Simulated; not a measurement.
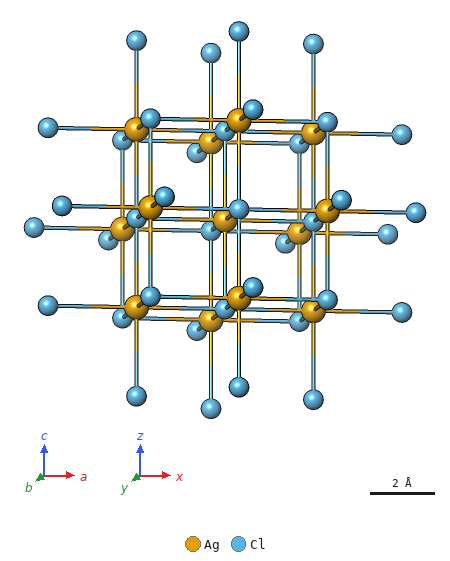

A scan of a crystal of AgCl (Fm-3m): the cell is strained equally along x and y and separately along z, with the atoms kept at their fractional coordinates. x, y and z are the Cartesian axes of the input. The picture shows the reference cell. The picture is a ball-and-stick view of the conventional cell (4 times the calculation's cell), seen along the b axis, with a slight tilt. Lengths and directions refer to the drawn axes.

These are results of DFT PBE, scalar-relativistic, plane waves, PAW, not measurements. Settings: plane-wave cutoff 420 eV; k-point mesh 8 × 8 × 8; occupations gaussian; smearing width 0.05 eV; no spin polarisation. Energies (free energies at the smearing named) are counted from the relaxed crystal.

The input:
```yaml
crystal:
  lattice:
    - [0.0, 2.8060228508, 2.8060228508]
    - [2.8060228508, 0.0, 2.8060228508]
    - [2.8060228508, 2.8060228508, 0.0]
  atoms:
    - { symbol: Ag, position: [0.5, 0.5, 0.5] }
    - { symbol: Cl, position: [0.0, 0.0, 0.0] }
basis:
  ecutwfc: 420
kpoints:
  mp_grid: { grid: [8, 8, 8] }
hamiltonian:
  xc: pbe
scf:
  occupations: { method: gaussian, width: 0.05 }
output:
  forces: true
  stress: true
  eigenvalues: true
```

Q: Give the energy at each point on a grid with rows −0.080, −0.040, 0.000, 0.040, 0.080 and columns −0.080, −0.040, 0.000, 0.040, 0.080 (strain along x and y; strain along z).

A: Rows: strain along x and y; columns: strain along z; values in meV/atom.

```
        −0.080  −0.040  0.000  0.040  0.080
−0.080   237.7   162.9  117.5   91.3   77.3
−0.040    99.5    49.3   23.8   13.5   12.2
 0.000    34.7     7.0    0.0    4.8   15.8
 0.040    13.9     6.3   16.3   35.4   58.2
 0.080    18.7    28.9   54.2   86.4  120.5
```

In pairs of (strain along x and y; strain along z): the lowest computed point lies at (0.000, 0.000) (0.0 meV/atom), the highest at (−0.080, −0.080) (237.7 meV/atom). The valley is tilted: raising the in-plane strain is made harder by raising the strain along z. Over the ranges scanned the energy rises more along the first axis, the in-plane strain. The pressure runs from −5.3 GPa at (0.080, 0.080) to 20.2 GPa at (−0.080, −0.080).

As a map, interpolated between the computed points (dots):

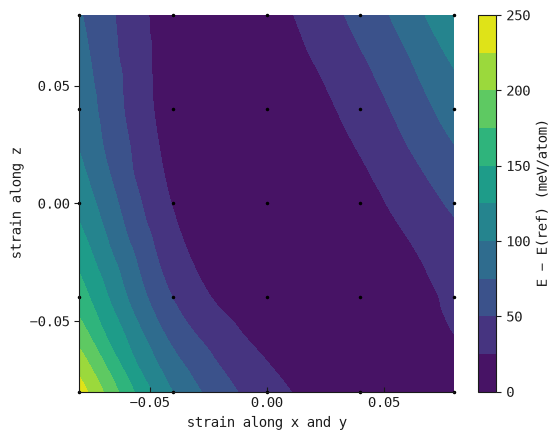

Time and hardware: 25 of the runs behind this (PBE single point; inputs of 2 atoms) needed 1.1 to 2.9 s of wall time each (median 2.4 s), on one thread (processor not recorded). The program was a development build.
